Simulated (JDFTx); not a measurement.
## A series of single points on BAs

System: BAs (2 atoms in the cell).
Method: Kohn-Sham DFT of a periodic cell, PBE, PseudoDojo-SR-PBE-0.5-standard, no spin polarisation (JDFTx 1.7.0 (patched build)).

The 7 runs differ only in the geometry, by an even scaling of the cell at fixed fractional positions. The structure derives from an entry of the Crystallography Open Database.

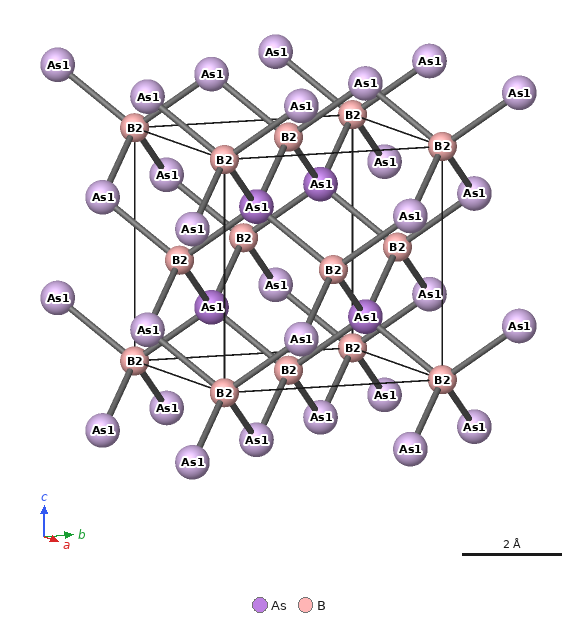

Figure 1. The structure of run 4 (ball-and-stick view of the cell 4 times as large as that of the calculation, set on its symmetry axes, seen slightly off an axis; neighbours outside the cell are drawn fainter; atoms are numbered from 1 in the order of the input).

**Input of run 4**
```
lattice \
    0.0000000000     4.5136108487     4.5136108487 \
    4.5136108487     0.0000000000     4.5136108487 \
    4.5136108487     4.5136108487     0.0000000000
coords-type Lattice
ion As     0.7500000000     0.7500000000     0.7500000000 1
ion B      0.0000000000     0.0000000000     0.0000000000 1

ion-species pseudo/As.upf
ion-species pseudo/B.upf
elec-cutoff 42
elec-ex-corr gga-PBE
kpoint-folding 10 10 10
elec-smearing Fermi 0.0018374661
elec-n-bands 15
electronic-SCF nIterations 100 energyDiffThreshold 1e-08
electronic-minimize nIterations 30 energyDiffThreshold 1e-7
forces-output-coords Cartesian

dump-name run.$VAR
dump End Ecomponents EigStats BandEigs Kpoints Forces Stress ElecDensity Dtot KEdensity
```

Command:
```bash
jdftx -c 1 -i BAs.in -o BAs.out
```

Lattice vectors (Å) and fractional positions of run 4:
```
   0.000000    2.388500    2.388500
   2.388500    0.000000    2.388500
   2.388500    2.388500    0.000000
As  0.750000  0.750000  0.750000
B   0.000000  0.000000  0.000000
```

Run 6 differs from it as follows:
```diff
-    0.0000000000     4.5136108487     4.5136108487 \
-    4.5136108487     0.0000000000     4.5136108487 \
-    4.5136108487     4.5136108487     0.0000000000
+    0.0000000000     4.5730072765     4.5730072765 \
+    4.5730072765     0.0000000000     4.5730072765 \
+    4.5730072765     4.5730072765     0.0000000000
```

**Results, with one run withheld**

| run | volume per atom (Å³) | free energy per atom, from the lowest run given (meV) | pressure (GPa) | gap on the mesh (eV) |
| --- | --- | --- | --- | --- |
| 1 | 12.809 | 40.58 | 12.72 | 1.13 |
| 2 | 13.081 | 22.09 | 9.06 | 1.15 |
| 3 | 13.354 | 9.53 | 5.75 | 1.18 |
| 4 | 13.626 | 2.34 | 2.74 | 1.20 |
| 5 | 13.899 | 0.00 | 0.03 | 1.22 |
| 6 | 14.171 | ? | ? | ? |
| 7 | 14.444 | 8.06 | −4.64 | 1.25 |

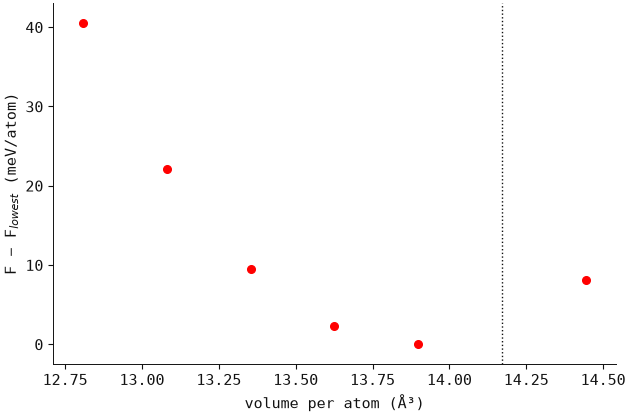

Figure 2. Free energy per atom of the runs given; the dotted line marks run 6.

Estimate the energy of run 6 from the others.

A cubic polynomial in V^(−2/3) (the Birch–Murnaghan form), fitted to the 6 runs given, misses them by at most 0.01 meV per atom. With x = V^(−2/3) − 0.17622 Å⁻², it reads F = 4.5825 + 2804.8 x + 4.2995e+05 x² + 2.0395e+05 x³ (meV per atom). At run 6 it gives 2.04 meV per atom, and the run itself gives 2.04. The slope of the fit gives a pressure −dF/dV of −2.40 GPa there, and the run prints −2.42 GPa. The fit has its minimum at 13.903 Å³ per atom, where V d²F/dV² gives 131 GPa: the bulk modulus at this level, since symmetry fixes the shape and the positions. The gap on the mesh goes, without turning, from 1.13 eV in run 1 to 1.25 eV in run 7; run 6 has 1.23 eV. These are gaps of this functional on this mesh, which can miss the band edges; they aren't the measured gap.

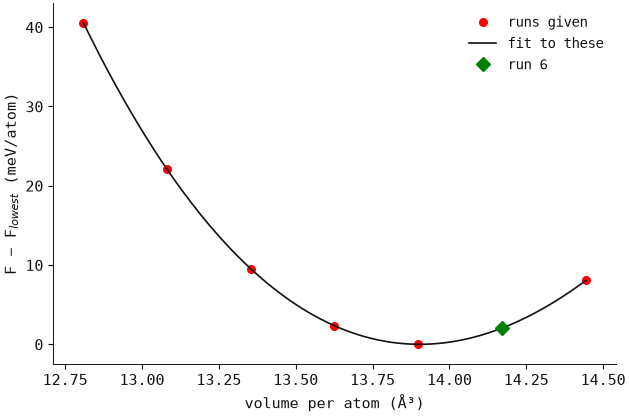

Figure 3. The fit and the withheld run.

**Some lines of the output (run 6)**
```
[...]
unit cell volume = 191.265
     Etot =      -98.7893774812016403
        F =      -98.7893774830939861
	HOMO-LUMO gap: +0.045338
	Optical gap  : +0.119184 at state 0 ( [ +0.000000 +0.000000 +0.000000 ] spin 0 )
```

Notes: Points of doubt noted for this run: empty levels loose.

Timing: 7 timed runs behind this (PBE equation of state; inputs of 2 atoms) took 71 to 73 s of wall time each (median 72 s), on one thread of Arm Neoverse V1. The hosts were shared with other jobs, which can slow a run.
